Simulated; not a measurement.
# Ti: a changed input and its effect

System: Ti (Im-3m, 4 atoms in the cell).
Method of run 1: DFT PBEsol, scalar-relativistic, plane waves, PAW, no spin polarisation.

The structure derives from an entry of the Crystallography Open Database. Text and figures count atoms from 1; the logs count them from 0 in places.

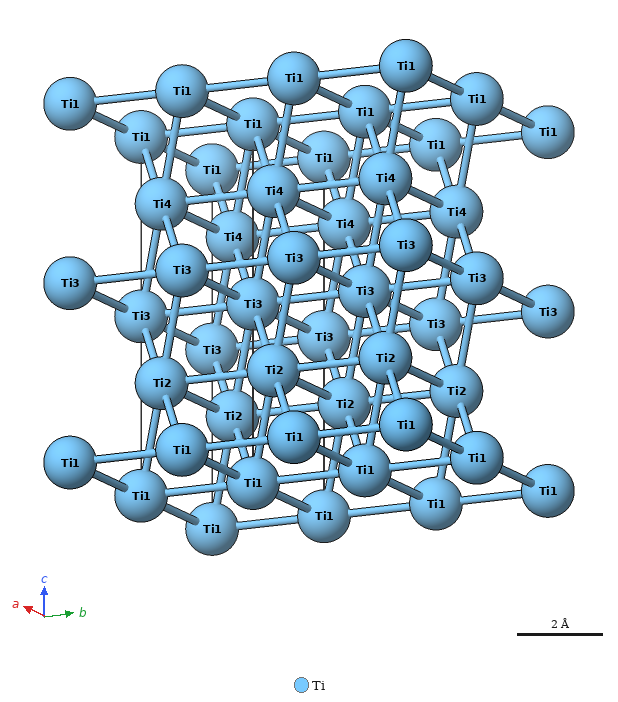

**Figure 1.** The input geometry (ball-and-stick view of the cell of the calculation, repeated 2 × 3 × 1, seen at an oblique angle; atoms are numbered from 1 in the order of the input).

Input file, run 1:
```yaml
crystal:
  lattice:
    - [-1.6051160627, 1.6051160627, -1.6051160627]
    - [-1.6051160627, -1.6051160627, 1.6051160627]
    - [0.0, 6.4204642508, 6.4204642508]
  atoms:
    - { symbol: Ti, position: [0.0, 0.0, 0.0] }
    - { symbol: Ti, position: [0.5, 0.5, 0.25] }
    - { symbol: Ti, position: [0.0, 0.0, 0.5] }
    - { symbol: Ti, position: [0.5, 0.5, 0.75] }
basis:
  ecutwfc: 420
kpoints:
  mp_grid: { grid: [22, 22, 7] }
hamiltonian:
  xc: pbesol
scf:
  occupations: { method: gaussian, width: 0.15 }
output:
  forces: true
  stress: true
  eigenvalues: true
  write_density: true
  write_potential: true
  elf: true
  volumetric_format: npy
```

Launched with:
```bash
dft run input.yaml --threads 2 --pin off --max-ram 5120MiB --backend cpu --events-out ev --progress --plain --runs-dir out
```

Hardware: 2 threads of Arm Neoverse V1, 24 GiB of memory available, shared host.

Output, shortened to warnings, some set-up lines, iterations and results (run 1):
```
Basis set: ecut = 420 eV, 1321 PW (Γ), exchange–correlation on 40×40×128 points (8 copies of the dense FFT grid, shifted against one another)
Symmetry: 32 space group operations
k-points: 532 of 3388
Initial density: superposition of atomic densities (neutral atoms: chi_scale 0, normalization atom), corrected by the library's trained network
[...]
SCF iter   1: F=—  HF=-9895.223187 eV  |F-HF|=—  |Δ(HF+E_count)|=         —  Δρ=5.32e-3  dr2=1.12e-2  ethr=1.77e-3  ⟨swp⟩=4.0  Hψ=58428  notcnv=0
SCF iter   2: F=—  HF=-9895.219133 eV  |F-HF|=—  |Δ(HF+E_count)|=   4.05e-3  Δρ=2.21e-3  dr2=1.72e-3  ethr=2.33e-5  ⟨swp⟩=2.9  Hψ=32182  notcnv=0
SCF iter   3: F=—  HF=-9895.218833 eV  |F-HF|=—  |Δ(HF+E_count)|=   3.00e-4  Δρ=4.94e-4  dr2=8.80e-5  ethr=3.57e-6  ⟨swp⟩=3.0  Hψ=30864  notcnv=0
SCF iter   4: F=—  HF=-9895.218769 eV  |F-HF|=—  |Δ(HF+E_count)|=   6.42e-5  Δρ=6.38e-5  dr2=2.20e-6  ethr=1.83e-7  ⟨swp⟩=1.0  Hψ=15403  notcnv=0
SCF iter   5: F=-9895.218769 eV  HF=-9895.218769 eV  |F-HF|=3.24e-9  |Δ(HF+E_count)|=   1.71e-7  Δρ=6.53e-6  dr2=1.81e-8  ethr=4.59e-9  ⟨swp⟩=2.0  Hψ=19010  notcnv=0
SCF iter   6: F=-9895.218769 eV  HF=-9895.218769 eV  |F-HF|=1.81e-9  |Δ(HF+E_count)|=   1.03e-8  Δρ=1.98e-6  dr2=2.24e-9  ethr=3.77e-11  ⟨swp⟩=4.5  Hψ=83259  notcnv=0
SCF 1 converged in 6 iterations: F = -9895.218769 eV  dr2 = 2.24e-9
SCF converged after 6 iterations
Free energy (F): -9895.218769 eV
Harris-Foulkes:  -9895.218769 eV  (|F-HF|=1.81e-9)
Internal energy: -9895.122511 eV  (E = F + TS)
E sigma→0 (E₀):  -9895.170640 eV
Entropy (-TS):   -0.096257 eV (-24.064 meV/atom)
Fermi energy:    13.767057 eV
--- Per-component energies (eV) ---
  E_band       = -587.924082
  E_kinetic    = 1094.646184
  E_local      = -3148.047242  (includes V_loc(G=0)·N_el)
  E_nonlocal   = 39.251327
  E_hartree    = 1299.037011
  E_xc         = -387.921961
  E_vxc        = -487.532970  (∫ρ·V_xc dr)
  E_paw        = -4091.347996  (= ΣΔE_a)
  E_vpaw       = -684.319199  (= ΣTr[D̂ρ^β])
  E_aug_tail   = 0.000478  (compensation charges beyond the density's cutoff)
  E_ewald      = -4701.297850
  E_core_change = 0.557537  (= ΣΔE_core)
  E_smearing   = -0.096257  (= −TS)
  E_closure    = 0.000000  (closes the sum)
  Σ components = -9895.218769   (vs F -9895.218769, Δ=0.00e0)
--- Forces (eV/Å), atoms counted from 1 ---
  atom   1  Ti     0.00000000     0.00000000    -0.00000000
  atom   2  Ti     0.00000000     0.00000000     0.00000000
  atom   3  Ti     0.00000000     0.00000000    -0.00000000
  atom   4  Ti     0.00000000     0.00000000     0.00000000
  max |Σ_I F_I| component: 3.46e-28 eV/Å
--- Stress (GPa, compression-positive) ---
        0.035808       0.000000      -0.000000
        0.000000       0.039140       0.001091
        0.000000       0.001091       0.039140
  P = ⅓ Tr σ = 0.0380 GPa (0.380 kbar)
```

The input of run 2 differs as follows (lines with − go, lines with + come):
```diff
-basis:
-  ecutwfc: 420
+  mixing: { preconditioner: kerker_dos }
-  write_density: true
-  write_potential: true
-  elf: true
-  volumetric_format: npy
+accuracy: medium
```

What does this change do to the results?

The energy doesn't change within 0.01 meV per atom. The number of SCF iterations is the same.

Output, shortened to warnings, some set-up lines, iterations and results (run 2):
```
Basis set: ecut = 420 eV, 1321 PW (Γ), exchange–correlation on 40×40×128 points (8 copies of the dense FFT grid, shifted against one another)
Symmetry: 32 space group operations
k-points: 532 of 3388
Initial density: superposition of atomic densities (neutral atoms: chi_scale 0, normalization atom), corrected by the library's trained network
[...]
SCF iter   1: F=—  HF=-9895.223187 eV  |F-HF|=—  |Δ(HF+E_count)|=         —  Δρ=5.32e-3  dr2=1.12e-2  ethr=1.77e-3  ⟨swp⟩=4.0  Hψ=58428  notcnv=0
SCF iter   2: F=—  HF=-9895.219739 eV  |F-HF|=—  |Δ(HF+E_count)|=   3.45e-3  Δρ=3.19e-3  dr2=4.01e-3  ethr=2.33e-5  ⟨swp⟩=2.0  Hψ=29436  notcnv=0
SCF iter   3: F=—  HF=-9895.218755 eV  |F-HF|=—  |Δ(HF+E_count)|=   9.83e-4  Δρ=8.84e-4  dr2=2.77e-4  ethr=8.35e-6  ⟨swp⟩=2.9  Hψ=28767  notcnv=0
SCF iter   4: F=—  HF=-9895.218844 eV  |F-HF|=—  |Δ(HF+E_count)|=   8.83e-5  Δρ=3.14e-4  dr2=5.20e-5  ethr=5.77e-7  ⟨swp⟩=2.0  Hψ=19461  notcnv=0
SCF iter   5: F=—  HF=-9895.218768 eV  |F-HF|=—  |Δ(HF+E_count)|=   7.51e-5  Δρ=1.32e-4  dr2=8.46e-6  ethr=1.08e-7  ⟨swp⟩=1.2  Hψ=16335  notcnv=0
SCF iter   6: F=-9895.218769 eV  HF=-9895.218769 eV  |F-HF|=2.93e-9  |Δ(HF+E_count)|=   1.00e-7  Δρ=1.50e-5  dr2=4.72e-8  ethr=2.08e-10  ⟨swp⟩=3.5  Hψ=55527  notcnv=0
SCF 1 converged in 6 iterations: F = -9895.218769 eV  dr2 = 4.72e-8
SCF converged after 6 iterations
Free energy (F): -9895.218769 eV
Harris-Foulkes:  -9895.218769 eV  (|F-HF|=2.93e-9)
Internal energy: -9895.122511 eV  (E = F + TS)
E sigma→0 (E₀):  -9895.170640 eV
Entropy (-TS):   -0.096257 eV (-24.064 meV/atom)
Fermi energy:    13.767056 eV
--- Per-component energies (eV) ---
  E_band       = -587.923589
  E_kinetic    = 1094.645815
  E_local      = -3148.043926  (includes V_loc(G=0)·N_el)
  E_nonlocal   = 39.250463
  E_hartree    = 1299.034482
  E_xc         = -387.922123
  E_vxc        = -487.533188  (∫ρ·V_xc dr)
  E_paw        = -4091.347388  (= ΣΔE_a)
  E_vpaw       = -684.319756  (= ΣTr[D̂ρ^β])
  E_aug_tail   = 0.000478  (compensation charges beyond the density's cutoff)
  E_ewald      = -4701.297850
  E_core_change = 0.557537  (= ΣΔE_core)
  E_smearing   = -0.096257  (= −TS)
  E_closure    = 0.000000  (closes the sum)
  Σ components = -9895.218769   (vs F -9895.218769, Δ=0.00e0)
--- Forces (eV/Å), atoms counted from 1 ---
  atom   1  Ti     0.00000000     0.00000000     0.00000000
  atom   2  Ti    -0.00000000    -0.00000000     0.00000000
  atom   3  Ti     0.00000000     0.00000000     0.00000000
  atom   4  Ti    -0.00000000    -0.00000000     0.00000000
  max |Σ_I F_I| component: 2.53e-26 eV/Å
--- Stress (GPa, compression-positive) ---
        0.035872      -0.000000      -0.000000
       -0.000000       0.039183       0.001093
        0.000000       0.001093       0.039183
  P = ⅓ Tr σ = 0.0381 GPa (0.381 kbar)
```

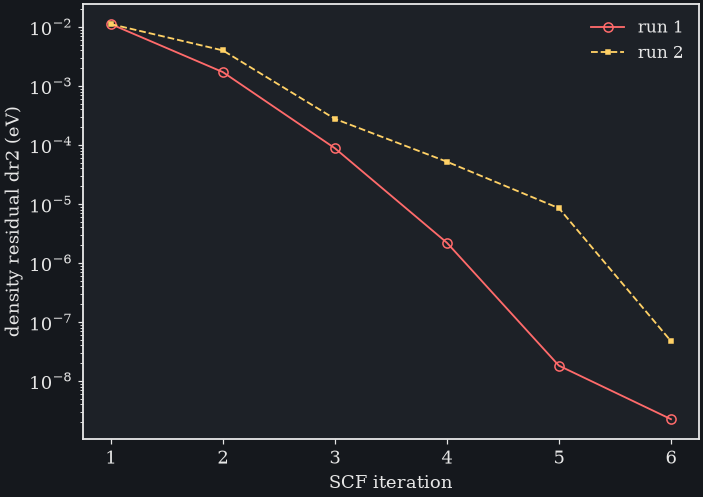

**Figure 2.** Convergence of the two runs: density residual dr2 against the SCF iteration. Run 1 takes 6 iterations in all, and run 2 takes 6.

The two runs side by side:

```tsv
quantity	run 1	run 2
outcome	converged	converged
free energy per atom (eV)	−2473.8047	−2473.8047
energy per atom, smearing taken to zero (eV)	−2473.7927	−2473.7927
gap on the mesh (eV)	0.00	0.00
pressure (GPa)	0.04	0.04
largest force (eV/Å)	0.000	0.000
SCF iterations	6	6
irreducible k-points	532	532
plane waves at Γ	1321	1321
wall time (shared host)	36 s	28 s
```
